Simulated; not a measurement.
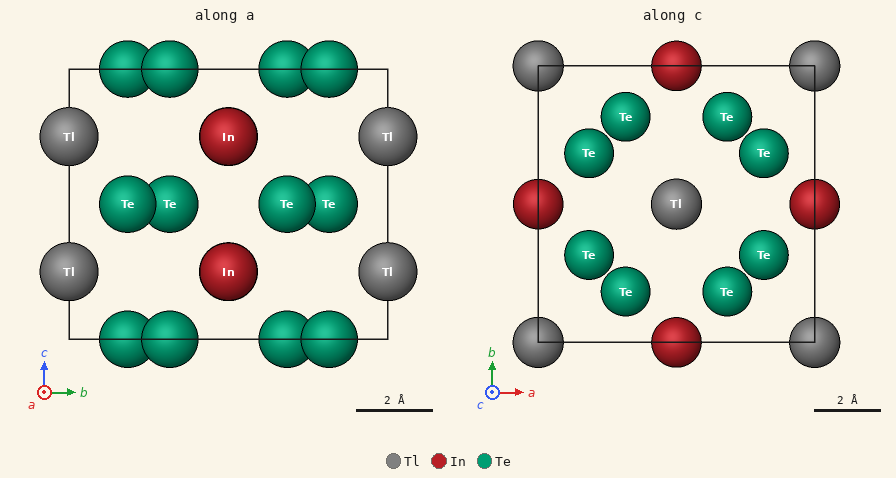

Shown here is a spheres-only view of the crystal, taken along the a axis and along the c axis. The parallelepiped is the conventional unit cell.

TlInTe2, space group I4/mcm (No. 140), a = 8.48 Å, b = 8.48 Å, c = 7.19 Å, α = 90.00°, β = 90.00°, γ = 90.00°.

All computed values are from DFT PBE+D3(BJ), scalar-relativistic, plane waves, PAW. Settings: plane waves up to 420 eV, k-points about 0.14 Å⁻¹ apart, Gaussian smearing of 0.02 eV, no spin polarisation.

What is the electronic character?

Answer. A semiconductor at this level, with a gap of 0.27 eV on the k-mesh (the true edges may lie between mesh points, so the gap can be somewhat smaller).

The initial geometry was a structure as deposited in the Crystallography Open Database. The atoms were relaxed in a fixed cell with DFT PBE+D3(BJ), scalar-relativistic, plane waves, PAW.

Timing: the PBE+D3(BJ) relaxation behind this (8 atoms in its input) took 1.9 min of wall time on 2 threads of Arm Neoverse V2, with a peak memory of 1.1 GiB. The host was shared, and the program was a development build.
